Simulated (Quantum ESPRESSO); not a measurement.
# Energy of NiSi2 along an even scaling of the cell

System: NiSi2 (3 atoms in the cell).
Method: Kohn-Sham DFT of a periodic cell, LDA, GBRV 1.5 LDA, spin-polarised (Quantum ESPRESSO 7.5).

The 7 runs differ only in the geometry, by an even scaling of the cell at fixed fractional positions. The structure derives from an entry of the Crystallography Open Database.

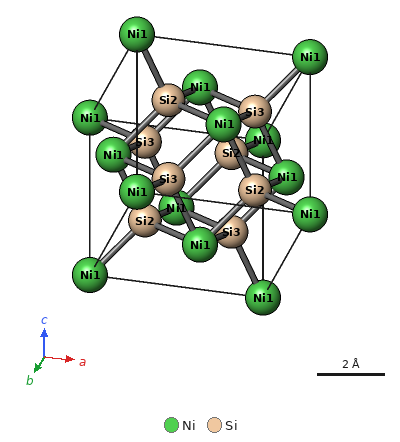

Figure 1. The structure of run 4 (ball-and-stick view of the cell 4 times as large as that of the calculation, set on its symmetry axes, seen at an oblique angle; atoms are numbered from 1 in the order of the input).

**Input of run 4**
```
&CONTROL
  calculation = 'scf'
  prefix = 'pwscf'
  outdir = './tmp'
  pseudo_dir = './pseudo'
  tstress = .true.
  disk_io = 'nowf'
/
&SYSTEM
  ibrav = 0
  nat = 3
  ntyp = 2
  ecutwfc = 45
  ecutrho = 360
  nbnd = 23
  occupations = 'smearing'
  smearing = 'fd'
  degauss = 0.00367493
  nspin = 2
  starting_magnetization(1) = 0.0556
  starting_magnetization(2) = 0
/
&ELECTRONS
  conv_thr = 6d-10
  electron_maxstep = 120
  mixing_beta = 0.3
/
ATOMIC_SPECIES
Ni    58.6934 ni_lda_v1.4.uspp.F.UPF
Si    28.0850 si_lda_v1.uspp.F.UPF
CELL_PARAMETERS angstrom
   0.0000000000    2.7030000000    2.7030000000
   2.7030000000    0.0000000000    2.7030000000
   2.7030000000    2.7030000000    0.0000000000
ATOMIC_POSITIONS crystal
Ni     0.0000000000    0.0000000000    0.0000000000
Si     0.7500000000    0.7500000000    0.7500000000
Si     0.2500000000    0.2500000000    0.2500000000
K_POINTS automatic
9 9 9 0 0 0
```

Command:
```bash
OMP_NUM_THREADS=1 mpirun -n 2 pw.x -nk 2 -in pw.in > pw.out
```

Run 2 differs from it as follows:
```diff
-   0.0000000000    2.7030000000    2.7030000000
-   2.7030000000    0.0000000000    2.7030000000
-   2.7030000000    2.7030000000    0.0000000000
+   0.0000000000    2.6664684948    2.6664684948
+   2.6664684948    0.0000000000    2.6664684948
+   2.6664684948    2.6664684948    0.0000000000
```

**Results, with one run withheld**

| run | volume per atom (Å³) | free energy per atom, from the lowest run given (meV) | pressure (GPa) |
| --- | --- | --- | --- |
| 1 | 12.376 | 8.12 | 6.01 |
| 2 | 12.639 | ? | ? |
| 3 | 12.902 | 0.00 | −1.06 |
| 4 | 13.166 | 4.14 | −4.16 |
| 5 | 13.429 | 13.11 | −6.90 |
| 6 | 13.692 | 26.41 | −9.47 |
| 7 | 13.956 | 43.66 | −11.75 |

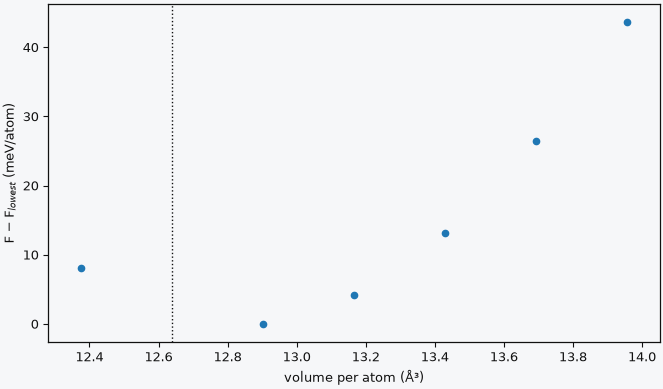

Figure 2. Free energy per atom of the runs given; the dotted line marks run 2.

Fit the runs given and predict run 2.

A cubic polynomial in V^(−2/3) (the Birch–Murnaghan form), fitted to the 6 runs given, misses them by at most 0.02 meV per atom. With x = V^(−2/3) − 0.17871 Å⁻², it reads F = 6.1131 − 3340.1 x + 4.3859e+05 x² − 1.1173e+05 x³ (meV per atom). At run 2 it gives 1.13 meV per atom, and the run itself gives 1.12. The slope of the fit gives a pressure −dF/dV of 2.42 GPa there, and the run prints 2.31 GPa. The two needn't agree exactly: the fit is approximate, and the printed stress carries an error of its own. The fit has its minimum at 12.824 Å³ per atom, where V d²F/dV² gives 162 GPa: the bulk modulus at this level, since symmetry fixes the shape and the positions.

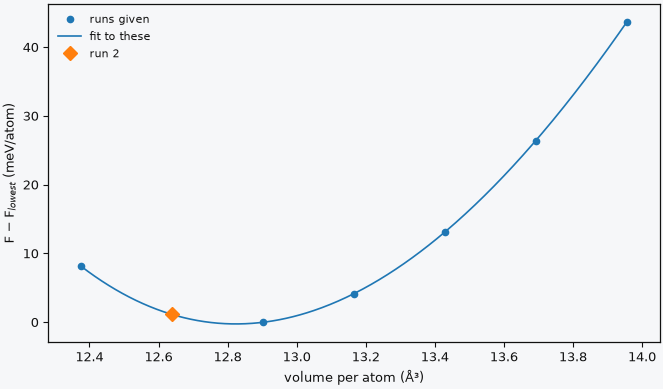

Figure 3. The fit and the withheld run.

**Some lines of the output (run 2)**
```
[...]
     total energy              =    -362.55925344 Ry
     total energy              =    -362.56112611 Ry
     total energy              =    -362.56037953 Ry
     total energy              =    -362.56060133 Ry
     total energy              =    -362.56057739 Ry
     total energy              =    -362.56057700 Ry
     total energy              =    -362.56058044 Ry
     total energy              =    -362.56058084 Ry
     total energy              =    -362.56058087 Ry
     the Fermi energy is    13.6525 ev
!    total energy              =    -362.56058087 Ry
     The total energy is F=E-TS. E is the sum of the following terms:
     Computing stress (Cartesian axis) and pressure
          total   stress  (Ry/bohr**3)                   (kbar)     P=       23.12
```

Cost: 7 timed runs behind this (LDA single point; inputs of 3 atoms) took 26 to 32 s of wall time each (median 30 s), on 2 MPI ranks of Arm Neoverse V2. The hosts were shared with other jobs.
